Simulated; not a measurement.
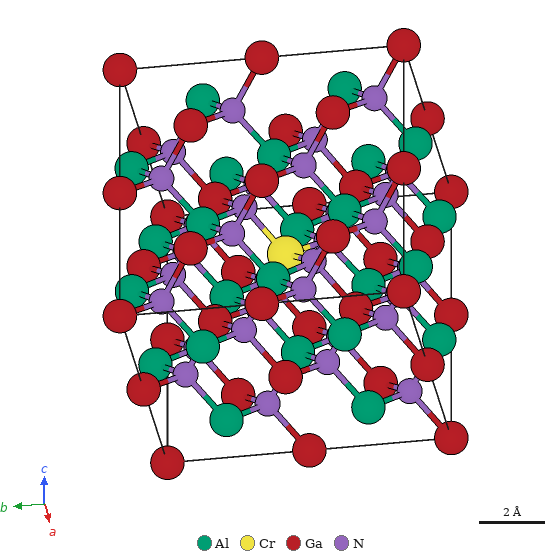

This ball-and-stick model is shown from a general direction. Lines trace the edges of the supercell. The host is AlGaN2, in a cell of 64 sites, and the cell is neutral.

### What defect is present?

Chromium on a gallium site (a substitutional impurity). It is bonded to four N in a tetrahedral arrangement at about 2.0 Å.

The calculation used DFT PBE, scalar-relativistic, plane waves, PAW, with an energy cutoff of 420 eV, a 1×1×1 k-point grid, Gaussian smearing of 0.01 eV, collinear spins.

### Does the defective cell carry a moment?

Yes, 3.0 μB in the cell.

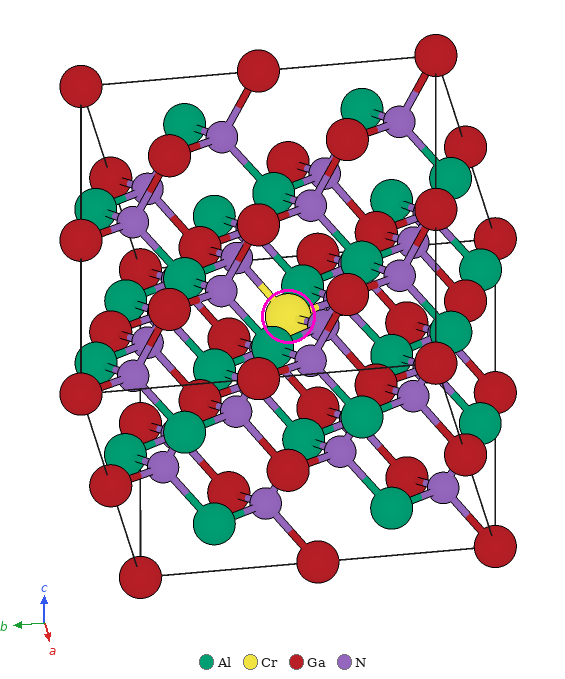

The same cell with a ring at the defect's site.

The atoms were relaxed in the host's cell with DFT PBE, scalar-relativistic, plane waves, PAW.

Timing: the PBE relaxation behind this (64 atoms in its input) took 31 s of wall time on 4 threads of Intel Xeon 6975P-C (Granite Rapids), with a peak memory of 1.5 GiB. The machine was shared, and the program was a development build.
